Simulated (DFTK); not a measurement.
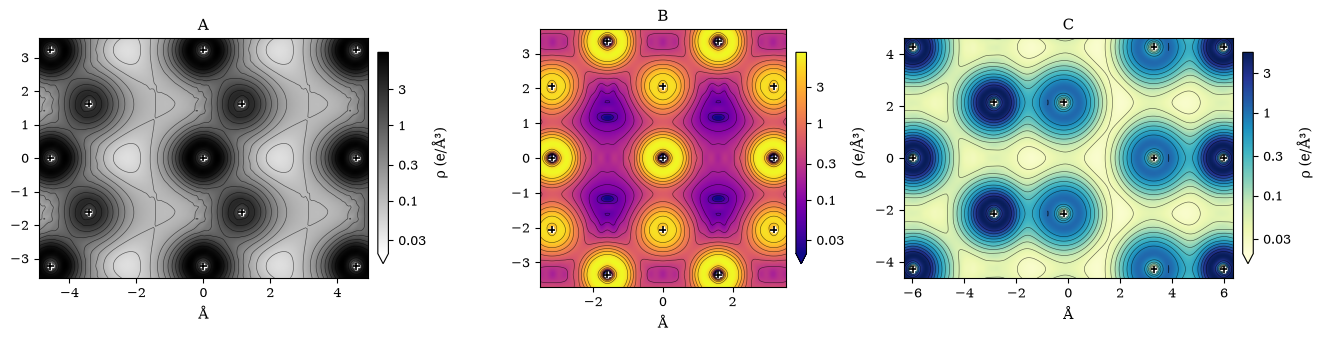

The valence charge density (pseudo) of 3 systems, each on a plane through atoms (crosses mark nuclei in the plane).

Theory: DFTK, Kohn-Sham DFT of a periodic cell, PBEsol, dojo.nc.sr.PBEsol.v0_4_1.standard.upf.

System 1: SnO$_{2}$, the (110) plane of the conventional cell. Space group P4₂/mnm; computed pressure about 6 GPa in this cell.

System 2: RuN, the (110) plane of the conventional cell. Space group F-43m; a structure from a database of computed crystals, not necessarily the ambient phase; computed pressure about −11 GPa in this cell.

```xyz
8
Lattice="4.5643 0.0000 0.0000 0.0000 0.0000 -4.5643 0.0000 4.5643 0.0000" Properties=species:S:1:pos:R:3 pbc="T T T"
Ru    2.2821    0.0000   -2.2821
Ru    0.0000    2.2821   -2.2821
Ru    0.0000    0.0000    0.0000
Ru    2.2821    2.2821    0.0000
N     1.1411    1.1411   -3.4232
N     3.4232    3.4232   -3.4232
N     3.4232    1.1411   -1.1411
N     1.1411    3.4232   -1.1411
```

System 3: PbS, the (100) plane of the conventional cell. Space group Cmcm; a structure from a database of computed crystals, not necessarily the ambient phase.

```cif
data_structure
_symmetry_space_group_name_H-M 'P 1'
_symmetry_Int_Tables_number 1
_cell_length_a 4.1599
_cell_length_b 11.9826
_cell_length_c 4.2793
_cell_angle_alpha 90.000
_cell_angle_beta 90.000
_cell_angle_gamma 90.000
_cell_volume 213.31
loop_
_atom_site_label
_atom_site_type_symbol
_atom_site_fract_x
_atom_site_fract_y
_atom_site_fract_z
_atom_site_occupancy
Pb1 Pb 0.00000 0.86944 0.25000 1
Pb2 Pb 0.50000 0.36944 0.25000 1
Pb3 Pb 0.00000 0.13056 0.75000 1
Pb4 Pb 0.50000 0.63056 0.75000 1
S1 S 0.00000 0.64520 0.25000 1
S2 S 0.50000 0.14520 0.25000 1
S3 S 0.00000 0.35480 0.75000 1
S4 S 0.50000 0.85480 0.75000 1
```

Q: Match each panel to its system.

A: Panel A is system 2, RuN: the plane holds Ru and N. Ru–N (1.98 Å): the density is about 1 e/Å³ at the midpoint. Panel B is system 1, SnO$_{2}$: the plane holds Sn and O. Sn–O (2.06 Å): ρ at the midpoint is about 0.65 e/Å³. Panel C is system 3, PbS: the plane holds Pb and S. Pb–S (2.69 Å): the density is about 0.38 e/Å³ at the midpoint.

Timing: 3 timed runs behind this (PBEsol single point; inputs of 2 to 6 atoms) needed 1.9 to 13 min of wall time each, on one thread of AMD EPYC 7R43 (Zen 3) or Intel Xeon 6975P-C (Granite Rapids). Launch command: `julia --threads=1 run.jl`. The hosts were shared, so the times are rough.
